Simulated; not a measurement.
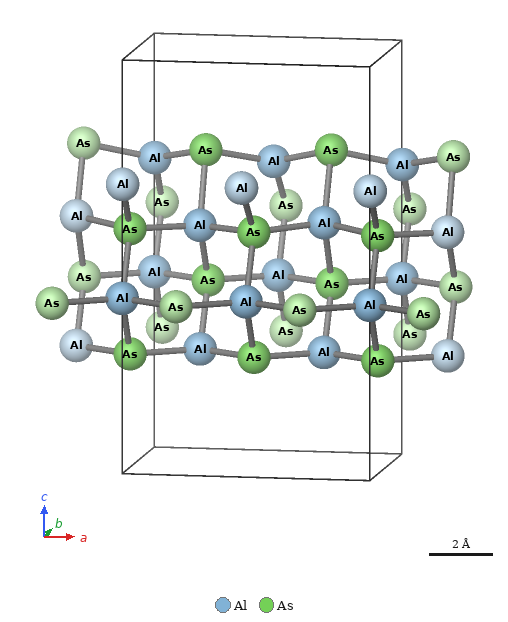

The structure as given in the input (ball-and-stick view of the cell of the calculation, with the vacuum cut short, seen slightly off an axis; neighbours outside the cell are drawn fainter). An atom can appear more than once, as a periodic image.

## AlAs: single-point calculation

AlAs (slab, 16 atoms in the cell), computed with DFT PBE+D3(BJ), scalar-relativistic, plane waves, PAW, no spin polarisation.

The structure derives from an entry of the Crystallography Open Database. It belongs to a series of runs on one base structure; here: the slab at its places in the relaxed adsorbed structure. Figures and captions count atoms from 1; the log counts them from 0 in places.

**Output**
```
Engine: dft, aarch64-unknown-linux-gnu
Pseudopotentials: kind: paw
Pseudopotential: Al, paw, valence charge 3, recommended cutoff 420 eV (normal), Al.paw
Pseudopotential: As, paw, valence charge 15, recommended cutoff 420 eV (normal), As.paw
Functional definition: PBE
  parameter kappa = 0.804
  parameter beta = 0.06672455060314922
  exchange = pbe_x(kappa = kappa, mu = beta*pi^2/3)
  correlation = pbe_c(beta = beta)
Crystal: 16 atoms, lattice volume = 1098.666 Å³
Basis set: ecut = 420 eV, 21561 PW (Γ), exchange–correlation on 108×80×324 points (8 copies of the dense FFT grid, shifted against one another)
Bands: 88, of which v1, the nominal top of the filled ones, is band 72 counted from 1 (71 counted from 0)
Symmetry: 1 space group operations
Space group: P1 (ITA 1), of the structure as read, at distance tolerance 1.0e-4 Å
k-points: 4 of 6 (time reversal used)
Non-local potential: Al, projectors of the file, l = 0: 2, l = 1: 2, l = 2: 1
Non-local potential: As, projectors of the file, l = 0: 2, l = 1: 2, l = 2: 3, l = 3: 1
PAW form: soft (Blöchl's): semilocal exchange-correlation on the pseudo side does not see the compensation charge
PAW one-centre angular grid: Al, 110 points (default); XC on 64 Gauss nodes
PAW one-centre angular grid: As, 590 points (default); XC on 64 Gauss nodes
Initial density: superposition of atomic densities (neutral atoms: chi_scale 0, normalization atom), corrected by the library's trained network
Initial wavefunctions: pseudopotential atomic-orbital guess
Functional: x = pbe(κ = 0.804, μ = 0.2195149727645171), c = pbe(β = 0.06672455060314922)
SCF iter   1: F=—  HF=-43154.652212 eV  |F-HF|=—  |Δ(HF+E_count)|=         —  Δρ=1.35e-3  dr2=9.15e-2  ethr=1.77e-3  p=-0.012 e·Å  D=-2.02e-3 V/Å  ΔV_dip=0.05 eV  dr2_dipole=2.36e-2  V_vac-E_F(+/−)=4.54/4.49 eV  ⟨swp⟩=7.2  Hψ=1468  notcnv=0  defer=3
efield: sawtooth ramp at fractional position 0.9409 (placed from the atoms, in the widest stretch of the axis that holds none; the zero of the levels goes with the place), width 0.0400; the density the first Hamiltonian is built on has a dipole p = -0.012 e·Å; the dipole correction subtracts the counter field D = -2.02e-3 V/Å, which shifts the + side's vacuum level by +0.05 eV against the − side's; the planar-averaged density in the ramp window peaks in size at 2.8e-6 e/Å³
preconditioner: auto → Resta (q_TF=auto, 1.944 Å⁻¹)  ε∞=2.4  [insulator: Δε(μ)=1.030 eV  Ē_g=7.555 eV  σ=0.050 eV  W_gap=1.00  n_scr=140 (ndim 8)  ℏωp=9.0 eV  f_vac=0.601  D(μ)=0.00/eV (n_scr^D=0)  ε∞_Penn≈2.4  vacuum switching on, ρ_ref=4.1e-3 e/Å³]
SCF iter   2: F=—  HF=-43154.656372 eV  |F-HF|=—  |Δ(HF+E_count)|=   4.16e-3  Δρ=9.99e-4  dr2=1.07e-1  ethr=6.35e-5  p=-0.129 e·Å  D=-2.12e-2 V/Å  ΔV_dip=0.51 eV  dr2_dipole=4.36e-2  V_vac-E_F(+/−)=4.80/4.29 eV  ⟨swp⟩=2.8  Hψ=513  notcnv=0  defer=48
SCF iter   3: F=—  HF=-43154.646239 eV  |F-HF|=—  |Δ(HF+E_count)|=   1.01e-2  Δρ=5.23e-4  dr2=1.76e-2  ethr=6.35e-5  p=-0.043 e·Å  D=-7.11e-3 V/Å  ΔV_dip=0.17 eV  dr2_dipole=6.37e-3  V_vac-E_F(+/−)=4.58/4.40 eV  ⟨swp⟩=2.0  Hψ=386  notcnv=0  defer=48
SCF iter   4: F=—  HF=-43154.645905 eV  |F-HF|=—  |Δ(HF+E_count)|=   3.34e-4  Δρ=2.38e-4  dr2=1.70e-3  ethr=1.22e-5  p=-0.067 e·Å  D=-1.10e-2 V/Å  ΔV_dip=0.27 eV  dr2_dipole=6.63e-5  V_vac-E_F(+/−)=4.61/4.34 eV  ⟨swp⟩=2.0  Hψ=361  notcnv=0  defer=48
SCF iter   5: F=—  HF=-43154.646108 eV  |F-HF|=—  |Δ(HF+E_count)|=   2.02e-4  Δρ=8.51e-5  dr2=1.31e-4  ethr=1.18e-6  p=-0.070 e·Å  D=-1.16e-2 V/Å  ΔV_dip=0.28 eV  dr2_dipole=1.88e-6  V_vac-E_F(+/−)=4.62/4.33 eV  ⟨swp⟩=2.0  Hψ=433  notcnv=0  defer=48
SCF iter   6: F=—  HF=-43154.646181 eV  |F-HF|=—  |Δ(HF+E_count)|=   7.38e-5  Δρ=2.98e-5  dr2=2.27e-5  ethr=9.06e-8  p=-0.071 e·Å  D=-1.18e-2 V/Å  ΔV_dip=0.28 eV  dr2_dipole=1.12e-11  V_vac-E_F(+/−)=4.61/4.33 eV  ⟨swp⟩=2.0  Hψ=474  notcnv=0  defer=48
SCF iter   7: F=—  HF=-43154.646435 eV  |F-HF|=—  |Δ(HF+E_count)|=   2.53e-4  Δρ=1.13e-5  dr2=2.25e-6  ethr=1.58e-8  p=-0.071 e·Å  D=-1.18e-2 V/Å  ΔV_dip=0.28 eV  dr2_dipole=1.42e-11  V_vac-E_F(+/−)=4.61/4.33 eV  ⟨swp⟩=2.0  Hψ=432  notcnv=0  defer=48
SCF iter   8: F=—  HF=-43154.646438 eV  |F-HF|=—  |Δ(HF+E_count)|=   3.20e-6  Δρ=3.52e-6  dr2=1.80e-7  ethr=1.56e-9  p=-0.071 e·Å  D=-1.18e-2 V/Å  ΔV_dip=0.28 eV  dr2_dipole=7.82e-10  V_vac-E_F(+/−)=4.61/4.33 eV  ⟨swp⟩=2.0  Hψ=419  notcnv=0  defer=48
SCF iter   9: F=-43154.646438 eV  HF=-43154.646438 eV  |F-HF|=3.93e-9  |Δ(HF+E_count)|=   3.36e-7  Δρ=8.32e-7  dr2=1.16e-8  ethr=6.94e-11  p=-0.071 e·Å  D=-1.18e-2 V/Å  ΔV_dip=0.28 eV  dr2_dipole=1.10e-10  V_vac-E_F(+/−)=4.61/4.33 eV  ⟨swp⟩=18.2  Hψ=1810  notcnv=0
SCF 1 converged in 9 iterations: F = -43154.646438 eV  dr2 = 1.16e-8
  greatest PAW one-centre occupation: 0.999 electrons in one spin orbital (limit 2), on the As atom at site 14 (counted from 0), in its partial waves of l = 2
SCF converged after 9 iterations
Free energy (F): -43154.646438 eV
Harris-Foulkes:  -43154.646438 eV  (|F-HF|=3.93e-9)
Internal energy: -43154.646438 eV  (E = F + TS)
E sigma→0 (E₀):  -43154.646438 eV
Fermi energy:    -0.703118 eV
Dipole field:    D = -0.011776 V/Å  (p = -0.071497 e·Å, saw-weighted, corrected)
Work function:   Φ+ = 4.6126 eV   Φ− = 4.3275 eV
Levels:          The Fermi level and band energies are counted from a zero that moves with the ramp; work functions are not
--- Per-component energies (eV) ---
  E_band       = -3193.264586
  E_kinetic    = 996.282985
  E_local      = -91452.758979  (includes V_loc(G=0)·N_el)
  E_nonlocal   = -5280.678669
  E_hartree    = 45786.715052
  E_xc         = -943.243787
  E_vxc        = -854.229508  (∫ρ·V_xc dr)
  E_paw        = -18421.372858  (= ΣΔE_a)
  E_vpaw       = 1824.860457  (= ΣTr[D̂ρ^β])
  E_aug_tail   = 0.000047  (compensation charges beyond the density's cutoff)
  E_efield     = 0.000421  (sawtooth field / dipole correction)
  E_vefield    = -0.167696  (∫n·V_field dr)
  E_ewald      = 26163.985447
  E_disp       = -3.576098  (pairwise vdW)
  E_smearing   = -0.000000  (= −TS)
  E_closure    = -0.000000  (closes the sum)
  Σ components = -43154.646438   (vs F -43154.646438, Δ=0.00e0)
--- Forces (eV/Å), atoms counted from 1 ---
  atom   1  Al     0.00076435    -1.08119461     1.31237475
  atom   2  Al    -0.00097025    -1.02694440     1.39738849
  atom   3  As    -0.02090575     0.31284081    -1.22831877
  atom   4  As     0.02109120     0.31272752    -1.22532854
  atom   5  Al     0.11018235     0.31553307     0.12334346
  atom   6  Al    -0.10833495     0.30983988     0.11959826
  atom   7  As     0.00096481     0.17383846    -0.05701189
  atom   8  As    -0.00087522     0.51077413    -0.44292200
  atom   9  Al     0.00381426     0.04194431    -0.01296529
  atom  10  Al     0.01097649    -0.03954910     0.43193153
  atom  11  As    -0.05800418     0.08981069     0.14914927
  atom  12  As     0.05510312     0.08301422     0.14228014
  atom  13  Al    -0.01892775    -0.59157917    -0.21081279
  atom  14  Al     0.06329321    -0.56238246    -0.19231557
  atom  15  As    -0.04535866     1.00910292    -0.18180356
  atom  16  As    -0.01281356     0.14217202    -0.12457210
  max |Σ_I F_I| component: 5.17e-5 eV/Å
--- Band table (eV) ---
  k-point 0: bands = ["-35.7824", "-35.7769", "-35.7650", "-35.7528", "-35.7476", "-35.6951", "-35.6901", "-35.6887", "-35.6883", "-35.6792", "-35.6790", "-35.6774", "-35.6721", "-35.6704", "-35.6627", "-35.6589", "-35.6569", "-35.6566", "-35.6559", "-35.6542", "-35.3955", "-35.3932", "-35.3864", "-35.3778", "-35.3753", "-35.2991", "-35.2862", "-35.2602", "-35.2565", "-35.2478", "-35.2463", "-35.2445", "-35.2423", "-35.2411", "-35.1828", "-35.1815", "-35.1572", "-35.1559", "-35.1449", "-35.1434", "-12.7174", "-11.8480", "-11.5216", "-11.5044", "-11.0097", "-10.9048", "-10.7186", "-10.6607", "-6.3421", "-6.2087", "-6.1142", "-5.7223", "-5.7013", "-5.6013", "-4.6826", "-4.0441", "-4.0412", "-3.7242", "-3.4180", "-3.3919", "-3.1093", "-3.0402", "-2.9319", "-2.7958", "-2.6325", "-2.2593", "-2.2008", "-1.8494", "-1.4788", "-1.3519", "-1.3105", "-1.1967", "-0.2095", "-0.1841", "0.0754", "0.6832", "1.0371", "1.1463", "1.4583", "1.7332", "1.7894", "1.9991", "2.0747", "2.5457", "2.6504", "2.8427", "3.1481", "3.3033"]
  k-point 1: bands = ["-35.7824", "-35.7769", "-35.7650", "-35.7528", "-35.7476", "-35.6951", "-35.6901", "-35.6887", "-35.6884", "-35.6792", "-35.6790", "-35.6774", "-35.6721", "-35.6704", "-35.6627", "-35.6589", "-35.6569", "-35.6566", "-35.6559", "-35.6542", "-35.3955", "-35.3932", "-35.3864", "-35.3778", "-35.3753", "-35.2991", "-35.2862", "-35.2602", "-35.2565", "-35.2478", "-35.2463", "-35.2445", "-35.2423", "-35.2411", "-35.1828", "-35.1814", "-35.1572", "-35.1559", "-35.1449", "-35.1434", "-12.4039", "-11.8066", "-11.4677", "-11.4554", "-11.3205", "-11.1403", "-10.6912", "-10.6266", "-6.4508", "-6.2719", "-6.1969", "-6.0322", "-5.9866", "-5.8716", "-5.0344", "-3.9266", "-3.8228", "-3.8136", "-3.4284", "-3.2562", "-2.9947", "-2.7876", "-2.7040", "-2.5621", "-2.4455", "-2.1232", "-2.0186", "-1.7778", "-1.7425", "-1.6271", "-1.3104", "-1.2477", "-0.1534", "0.0045", "0.5843", "0.8730", "1.2882", "1.6843", "1.6935", "1.9405", "2.0795", "2.3267", "2.3663", "2.5737", "2.7638", "3.2760", "3.4536", "3.4746"]
  k-point 2: bands = ["-35.7824", "-35.7769", "-35.7650", "-35.7528", "-35.7476", "-35.6951", "-35.6901", "-35.6887", "-35.6883", "-35.6792", "-35.6790", "-35.6774", "-35.6720", "-35.6704", "-35.6627", "-35.6586", "-35.6571", "-35.6566", "-35.6559", "-35.6542", "-35.3955", "-35.3932", "-35.3864", "-35.3778", "-35.3753", "-35.2991", "-35.2862", "-35.2602", "-35.2565", "-35.2476", "-35.2465", "-35.2445", "-35.2423", "-35.2412", "-35.1828", "-35.1815", "-35.1572", "-35.1559", "-35.1448", "-35.1434", "-12.3921", "-12.2794", "-11.5798", "-11.5068", "-10.8686", "-10.8460", "-10.7836", "-10.7484", "-6.2354", "-6.1738", "-5.8370", "-5.7445", "-5.0531", "-4.8787", "-4.3219", "-4.3100", "-3.9677", "-3.8996", "-3.7342", "-3.7021", "-3.5153", "-3.3974", "-3.2610", "-3.1903", "-2.6960", "-2.6266", "-2.4282", "-2.3302", "-2.1571", "-1.7933", "-1.3960", "-1.3619", "0.0659", "0.0756", "0.7863", "0.9739", "1.6155", "1.6437", "1.8575", "1.8624", "2.4232", "2.4976", "2.6892", "2.7855", "2.9241", "2.9923", "3.3811", "3.4130"]
  k-point 3: bands = ["-35.7824", "-35.7769", "-35.7650", "-35.7528", "-35.7476", "-35.6951", "-35.6901", "-35.6887", "-35.6884", "-35.6792", "-35.6790", "-35.6774", "-35.6720", "-35.6704", "-35.6627", "-35.6586", "-35.6571", "-35.6566", "-35.6559", "-35.6542", "-35.3955", "-35.3932", "-35.3864", "-35.3778", "-35.3753", "-35.2991", "-35.2862", "-35.2602", "-35.2565", "-35.2476", "-35.2465", "-35.2445", "-35.2423", "-35.2412", "-35.1828", "-35.1814", "-35.1572", "-35.1559", "-35.1448", "-35.1435", "-12.1224", "-12.0120", "-11.6108", "-11.5102", "-11.0671", "-11.0438", "-10.8954", "-10.8822", "-6.1091", "-6.0453", "-5.9358", "-5.8649", "-5.3958", "-5.2161", "-4.9231", "-4.8327", "-3.9583", "-3.9527", "-3.8068", "-3.7138", "-3.2388", "-3.2319", "-2.8903", "-2.7861", "-2.6040", "-2.5509", "-2.1706", "-2.1515", "-1.9875", "-1.6927", "-1.2256", "-1.2146", "-0.0276", "-0.0061", "0.8573", "1.0236", "1.7268", "1.8755", "2.4571", "2.5138", "2.6952", "2.7057", "3.2343", "3.2532", "3.3419", "3.3909", "3.6475", "3.9476"]
```

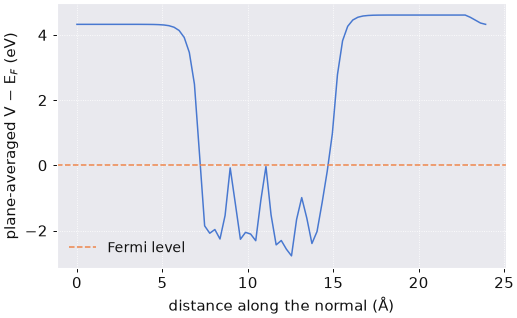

Plane average of the electrostatic potential energy of an electron across the cell, from the Fermi level. The vacuum level lies 4.61 eV above the Fermi level on the upper side and 4.33 eV on the lower.

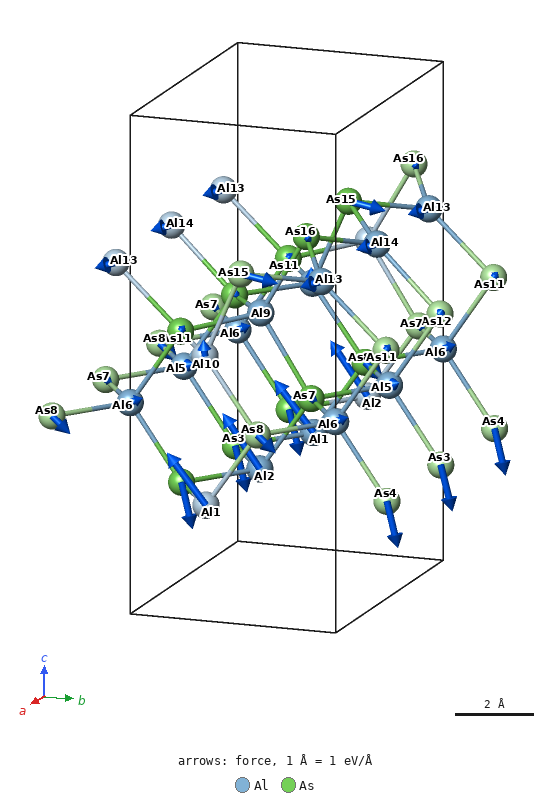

Forces on the atoms as blue arrows (ball-and-stick view of the cell of the calculation, with the vacuum cut short, seen slightly off an axis; neighbours outside the cell are drawn fainter; atoms are numbered from 1 in the order of the input); the smallest are left out. The largest act on Al2 (1.73 eV/Å); Al1 (1.70 eV/Å); As3 (1.27 eV/Å); As4 (1.26 eV/Å), among others. The geometry is not a stationary point of this energy.

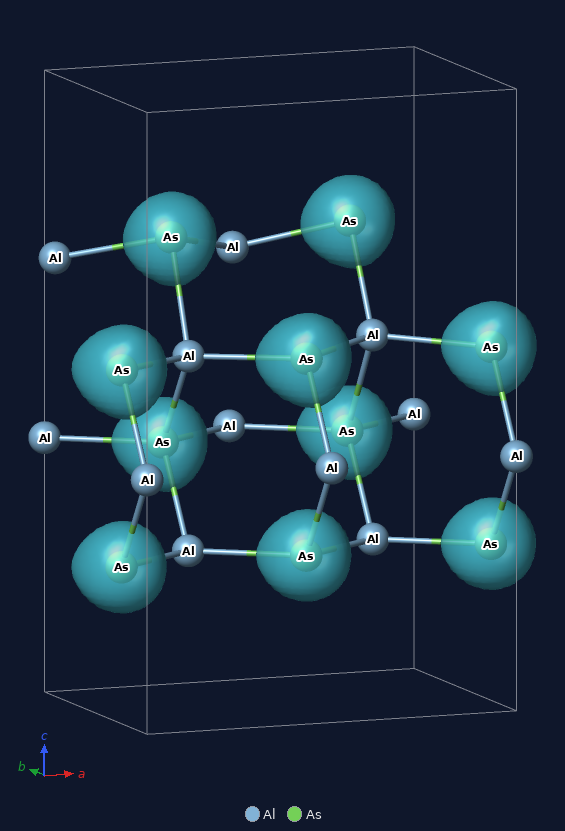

Isosurface of the valence charge density (pseudo) at 0.6 e/Å³ (cyan), seen slightly off an axis. Sticks mark near contacts. At this value the density breaks into separate islands; it holds about 65 % of the electrons treated as valence. It is pinched off along the Al–As (2.44 Å), Al–As (2.49 Å) and Al–As (2.57 Å) contacts. On the grid the lowest density along these lines, outside the cores, is 0.37 e/Å³ (Al–As, 2.44 Å), 0.33 e/Å³ (Al–As, 2.49 Å) and 0.28 e/Å³ (Al–As, 2.57 Å). The plotted fields are those of the smooth pseudo-waves, so they aren't physical inside the PAW spheres.

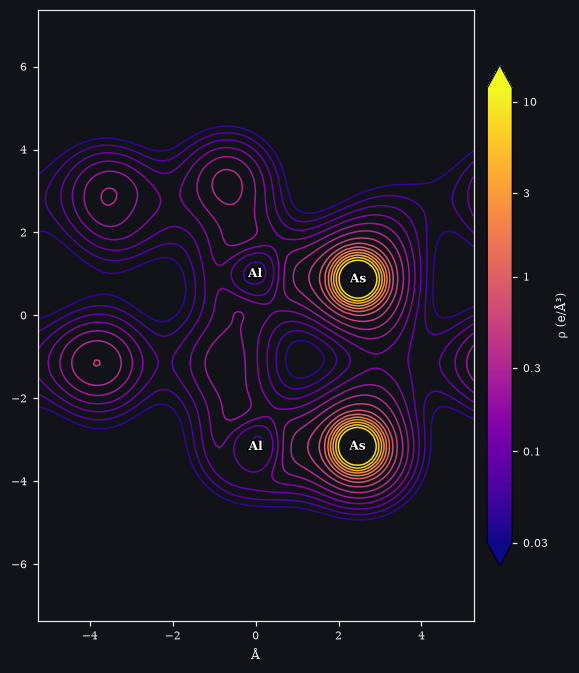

Valence electron density on the (110) plane of the calculation cell, a cut from vacuum to vacuum. Atoms in the plane: Al and As. Al–As (2.45 Å): the density is about 0.48 e/Å³ at the midpoint. Al–As (2.49 Å): the density is about 0.46 e/Å³ at the midpoint. The density dies away to nearly zero in the vacuum.

This output came from the following input.

**Input**
```yaml
crystal:
  lattice:
    - [8.0103882437, 0.0, 0.0]
    - [0.0, 5.664199847, 0.0]
    - [0.0, 0.0, 24.2143911828]
  atoms:
    - { symbol: Al, position: [0.25, 0.5, 0.3303820418] }
    - { symbol: Al, position: [0.75, 0.5, 0.3303820418] }
    - { symbol: As, position: [0.5, 0.25, 0.3303820418] }
    - { symbol: As, position: [0.0, 0.25, 0.3303820418] }
    - { symbol: Al, position: [0.5, 0.0, 0.413084805] }
    - { symbol: Al, position: [0.0, 0.0, 0.413084805] }
    - { symbol: As, position: [0.75, 0.75, 0.413084805] }
    - { symbol: As, position: [0.25, 0.75, 0.413084805] }
    - { symbol: Al, position: [0.7501039882, 0.5046641387, 0.5025579027] }
    - { symbol: Al, position: [0.2497071225, 0.4948714201, 0.4949999967] }
    - { symbol: As, position: [0.0001295094, 0.2456560772, 0.4969517811] }
    - { symbol: As, position: [0.4998122968, 0.2462222076, 0.4969009292] }
    - { symbol: Al, position: [0.0102118506, -0.0644831974, 0.5670431864] }
    - { symbol: Al, position: [0.4904754274, -0.0652225864, 0.566619941] }
    - { symbol: As, position: [0.251085751, 0.6701480906, 0.589126041] }
    - { symbol: As, position: [0.7504720541, 0.7265292299, 0.5913458233] }
basis:
  ecutwfc: 420
kpoints:
  mp_grid: { grid: [2, 3, 1] }
hamiltonian:
  xc: pbe
  dispersion: d3bj
scf:
  occupations: { method: gaussian, width: 0.05 }
output:
  forces: true
  eigenvalues: true
  write_density: true
  volumetric_format: npy
efield:
  axis: 3
  dipole_correction: true
  ramp_width: 0.04
```

Command:
```bash
dft run input.yaml --threads 4 --pin off --max-ram 10240MiB --backend cpu --events-out ev --progress --plain --runs-dir out
```

**Key numbers**

- outcome: converged
- electrons treated: 144
- free energy: −43154.6464 eV
- vacuum level above the Fermi level, top face: 4.61 eV
- vacuum level above the Fermi level, bottom face: 4.33 eV
- Fermi energy: −0.703 eV
- gap on the k-point mesh: 0.99 eV
- vacuum level above the Fermi level (upper face): 4.61 eV
- largest force (length of the vector): 1.734 eV/Å
- hardware: 4 threads of Arm Neoverse V2, 24 GiB of memory available, shared host
- wall time: 12 s (CPU time 38 s)
- peak memory: 1.8 GiB
